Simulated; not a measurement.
**SnSe2: 8 runs along one coordinate**

System: SnSe2 (3 atoms in the cell).
Method: DFT PBE, scalar-relativistic, plane waves, PAW, no spin polarisation.

The 8 runs differ only in the geometry, by a shift of atoms along one path in a fixed cell. The shift s is measured from run 5: Se2 moves along the Cartesian direction (0.00, −0.82, −0.57), and Se3 with it in fixed proportion. The structure derives from an entry of the Crystallography Open Database.

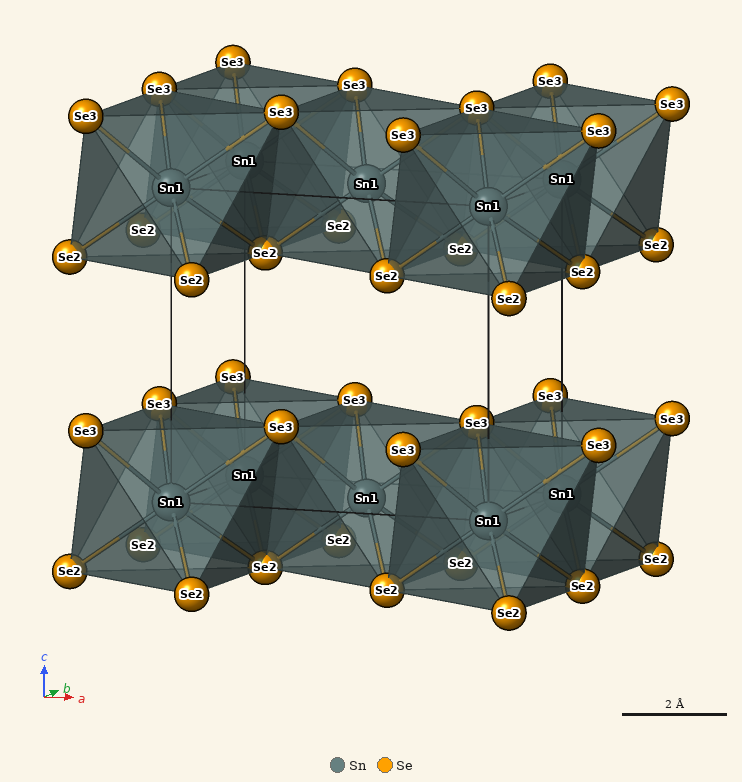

Figure 1. The structure of run 5 (polyhedral view of the cell 2 times as large as that of the calculation, set on its symmetry axes, seen at an oblique angle; polyhedra are completed across the faces of the cell; atoms are numbered from 1 in the order of the input). An atom can appear more than once, as a periodic image.

**Input of run 5**
```yaml
crystal:
  lattice:
    - [3.8109987816, 0.0, 0.0]
    - [-1.9054993908, 3.3004217586, 0.0]
    - [0.0, 0.0, 6.137]
  atoms:
    - { symbol: Sn, position: [0.0, 0.0, 0.0] }
    - { symbol: Se, position: [0.3193532091, 0.6387064182, 0.2395149068] }
    - { symbol: Se, position: [0.6526865424, 0.3053730849, 0.7395149068] }
basis:
  ecutwfc: 420
kpoints:
  mp_grid: { grid: [12, 12, 6] }
hamiltonian:
  xc: pbe
scf:
  occupations: { method: gaussian, width: 0.05 }
output:
  forces: true
  stress: true
  eigenvalues: true
```

Command:
```bash
dft run input.yaml --threads 1 --pin off --max-ram 2560MiB --backend cpu --events-out ev --progress --plain --runs-dir out
```

Run 7 differs from it as follows:
```diff
-    - { symbol: Se, position: [0.3193532091, 0.6387064182, 0.2395149068] }
-    - { symbol: Se, position: [0.6526865424, 0.3053730849, 0.7395149068] }
+    - { symbol: Se, position: [0.3053730849, 0.6107461697, 0.2290298137] }
+    - { symbol: Se, position: [0.6387064182, 0.2774128364, 0.7290298137] }
```

**Results, with one run withheld**

```csv
run,shift s of Se2 (Å),"free energy per atom, from the lowest run given (meV)",pressure (GPa),gap on the mesh (eV),force along the path (eV/Å)
1,−0.4125,161.28,7.77,0.21,3.627
2,−0.2625,35.33,5.86,0.66,1.548
3,−0.0750,0.00,5.31,0.71,−0.367
4,−0.0375,6.92,5.42,0.70,−0.742
5,0.0000,18.61,5.60,0.69,−1.133
6,0.0750,57.44,6.20,0.55,−1.996
7,0.1125,?,?,?,?
8,0.1500,119.77,7.15,0.32,−3.026
```

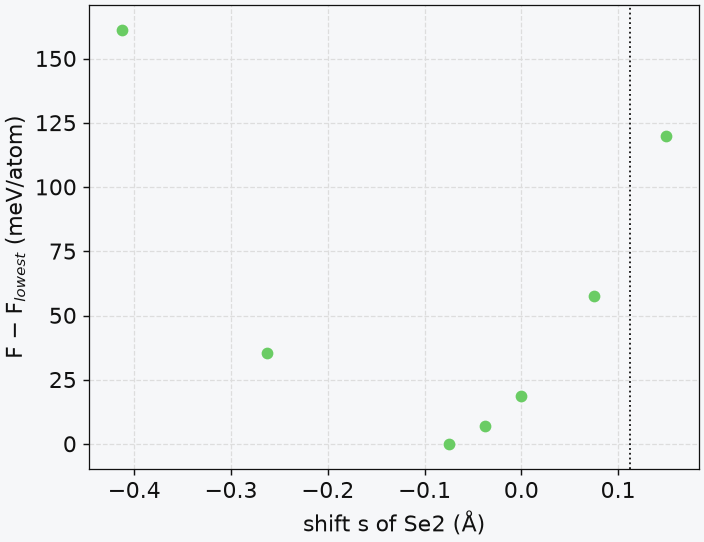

Figure 2. Free energy per atom of the runs given; the dotted line marks run 7.

Fit the runs given and predict run 7.

A cubic polynomial in the coordinate, fitted to the 7 runs given, misses them by at most 1.84 meV per atom. With x = s + 0.0804, it reads F = −2.1387 + 120.54 x + 1791.5 x² − 152.97 x³ (meV per atom). At run 7 it gives 86.68 meV per atom, and the run itself gives 85.39. The slope of the fit gives a force −dF/ds of −2.384 eV/Å along the path (summed over the atoms that move), and the printed forces give −2.485 eV/Å. The fit has its minimum at s = −0.1139 Å. The gap on the mesh lies between 0.21 eV (run 1) and 0.71 eV (run 3); run 7 has 0.43 eV. These are gaps of this functional on this mesh, which can miss the band edges; they aren't the measured gap.

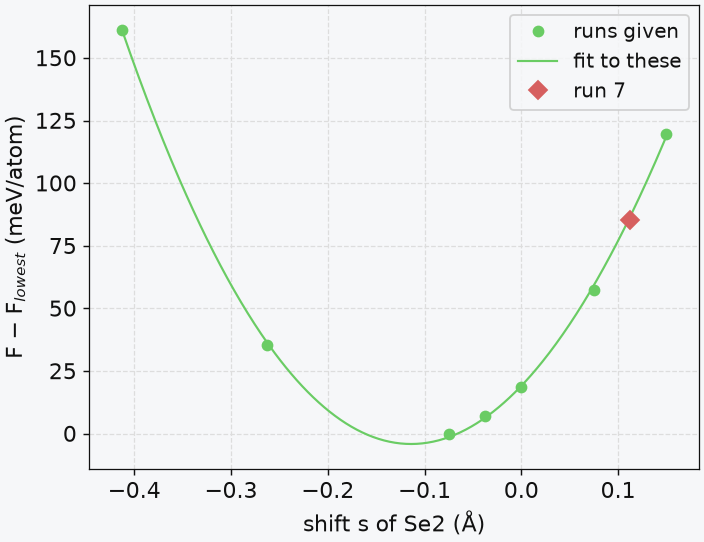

Figure 3. The fit and the withheld run.

**Output, shortened to warnings, some set-up lines, iterations and results (run 7)**
```
Basis set: ecut = 420 eV, 1485 PW (Γ), exchange–correlation on 54×54×90 points (8 copies of the dense FFT grid, shifted against one another)
Symmetry: 2 space group operations
k-points: 242 of 864 (time reversal used)
Initial density: superposition of atomic densities (neutral atoms: chi_scale 0, normalization atom), corrected by the library's trained network
[...]
SCF iter   1: F=—  HF=-16963.023145 eV  |F-HF|=—  |Δ(HF+E_count)|=         —  Δρ=2.04e-3  dr2=6.72e-3  ethr=1.77e-3  ⟨swp⟩=6.5  Hψ=30267  notcnv=0
SCF iter   2: F=—  HF=-16963.021133 eV  |F-HF|=—  |Δ(HF+E_count)|=   2.01e-3  Δρ=8.48e-4  dr2=4.53e-4  ethr=1.46e-5  ⟨swp⟩=2.9  Hψ=14652  notcnv=0  defer=104
SCF iter   3: F=—  HF=-16963.021175 eV  |F-HF|=—  |Δ(HF+E_count)|=   4.24e-5  Δρ=4.22e-4  dr2=1.01e-4  ethr=9.84e-7  ⟨swp⟩=2.0  Hψ=10891  notcnv=0  defer=104
SCF iter   4: F=—  HF=-16963.021226 eV  |F-HF|=—  |Δ(HF+E_count)|=   5.02e-5  Δρ=1.19e-4  dr2=8.30e-6  ethr=2.19e-7  ⟨swp⟩=2.0  Hψ=8171  notcnv=0  defer=104
SCF iter   5: F=—  HF=-16963.021232 eV  |F-HF|=—  |Δ(HF+E_count)|=   6.39e-6  Δρ=2.62e-5  dr2=6.92e-7  ethr=1.80e-8  ⟨swp⟩=2.0  Hψ=8478  notcnv=0  defer=104
SCF iter   6: F=—  HF=-16963.021233 eV  |F-HF|=—  |Δ(HF+E_count)|=   6.68e-7  Δρ=1.03e-5  dr2=1.16e-7  ethr=2.17e-10  ⟨swp⟩=9.0  Hψ=33129  notcnv=0
SCF iter   7: F=-16963.021233 eV  HF=-16963.021233 eV  |F-HF|=1.31e-8  |Δ(HF+E_count)|=   1.32e-7  Δρ=3.86e-6  dr2=1.17e-8  ethr=2.17e-10  ⟨swp⟩=5.0  Hψ=26823  notcnv=0
SCF 1 converged in 7 iterations: F = -16963.021233 eV  dr2 = 1.17e-8
SCF converged after 7 iterations
Free energy (F): -16963.021233 eV
Harris-Foulkes:  -16963.021233 eV  (|F-HF|=1.31e-8)
Internal energy: -16963.021233 eV  (E = F + TS)
E sigma→0 (E₀):  -16963.021233 eV
Fermi energy:    8.588892 eV
--- Per-component energies (eV) ---
  E_band       = -859.005104
  E_kinetic    = 427.128369
  E_local      = -6103.813763  (includes V_loc(G=0)·N_el)
  E_nonlocal   = -1222.531446
  E_hartree    = 3128.632410
  E_xc         = -590.696543
  E_vxc        = -292.485635  (∫ρ·V_xc dr)
  E_paw        = -7963.643989  (= ΣΔE_a)
  E_vpaw       = 75.434265  (= ΣTr[D̂ρ^β])
  E_aug_tail   = -0.001218  (compensation charges beyond the density's cutoff)
  E_ewald      = -4638.095053
  E_smearing   = -0.000000  (= −TS)
  E_closure    = -0.000000  (closes the sum)
  Σ components = -16963.021233   (vs F -16963.021233, Δ=0.00e0)
--- Forces (eV/Å), atoms counted from 1 ---
  atom   1  Sn    -0.00000000    -1.46681849    -2.24099168
  atom   2  Se     0.00000000     1.20416391     2.10726241
  atom   3  Se     0.00000000     0.26265344     0.13369154
  max |Σ_I F_I| component: 3.77e-5 eV/Å
--- Stress (GPa, compression-positive) ---
        4.467962       0.000000       0.000000
        0.000000       8.259356       2.652040
        0.000000       2.652040       7.151323
  P = ⅓ Tr σ = 6.6262 GPa (66.262 kbar)
```

Run times: 8 timed runs behind this (PBE single point; inputs of 3 atoms) took 32 to 42 s of wall time each (median 34 s), on one thread of Arm Neoverse V2. The hosts were shared, and the program was a development build.
